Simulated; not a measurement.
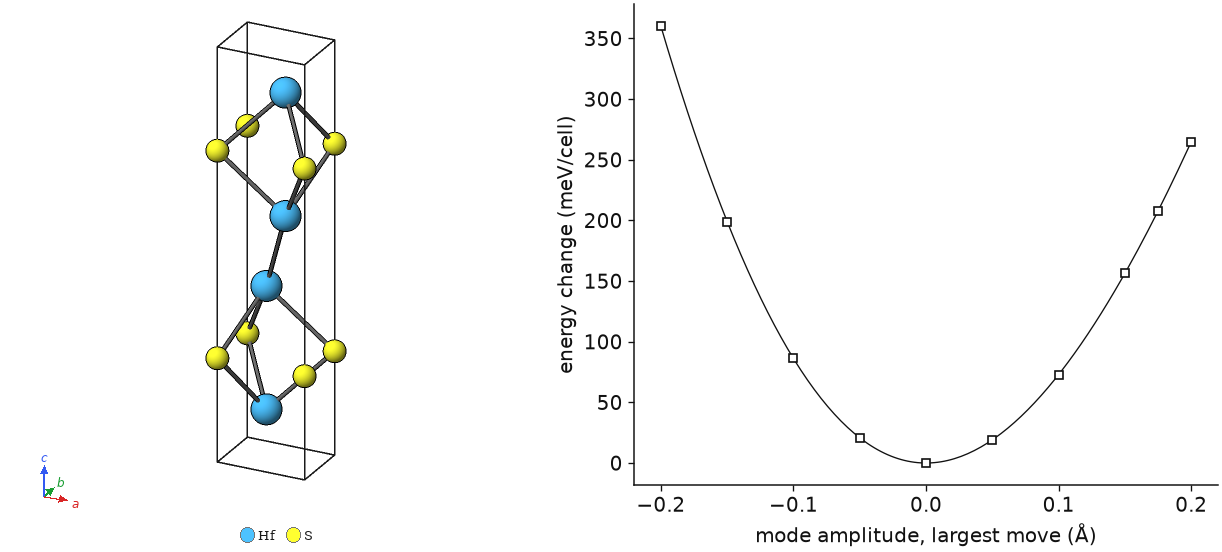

The picture above shows the energy change against mode amplitude for Hf₂S, space group P6_3/mmc (No. 194). The cell is drawn beside the plot.

Structure:
```xyz
6
Lattice="3.3465 0.0000 0.0000 -1.6733 2.8982 0.0000 0.0000 0.0000 11.6642" Properties=species:S:1:pos:R:3 pbc="T T T"
Hf    1.6733    0.9661   10.4817
Hf    0.0000    1.9321    4.6496
Hf    1.6733    0.9661    7.0147
Hf    0.0000    1.9321    1.1825
S     0.0000    0.0000    8.7482
S     0.0000    0.0000    2.9161
```

Displacement pattern for amplitude 1 (x, y, z for each atom, in the order of the cell):
```tsv
atom	x	y	z
Hf1	-0.71	-0.71	0.00
Hf2	0.71	0.71	0.00
Hf3	-0.71	-0.71	0.00
Hf4	0.71	0.71	0.00
S5	-0.68	-0.68	0.00
S6	0.68	0.68	0.00
```

How it was computed, with an electronic-structure code: a normal mode of the cell frozen into a crystal at growing amplitude, by plane-wave density functional theory with PAW datasets, free energies less that of the undisturbed cell; scalar-relativistic. Level: PBEsol, no spin polarisation.

- wave cutoff: 420 eV
- k mesh: 18×18×4
- occupations: Gaussian
- smearing width: 0.15 eV
- k shift: (0, 0, 0) (mesh steps)
- start: relaxed

**Does the undistorted structure sit at the bottom of the curve?**

Yes: the energy rises on both sides of the starting structure, which is therefore a minimum along this path.

**What does the calculation give for the harmonic force constant k (E = k x²/2 near the start)?**

16 eV/Å².

**What does the calculation give for the phonon wavenumber?**

75 cm⁻¹.

Timing: 10 of the runs behind this (PBEsol single point; inputs of 6 atoms) took 43 s to 1.8 min of wall time each (median 43 s), on 1 to 2 threads of Arm Neoverse N1 or Intel Xeon 6975P-C (Granite Rapids). Launch command of the longest: `dft run input.yaml --threads 1 --pin off --max-ram 2560MiB --backend cpu --events-out ev --progress --plain --runs-dir out`. The hosts were shared with other jobs. The program was a development build.
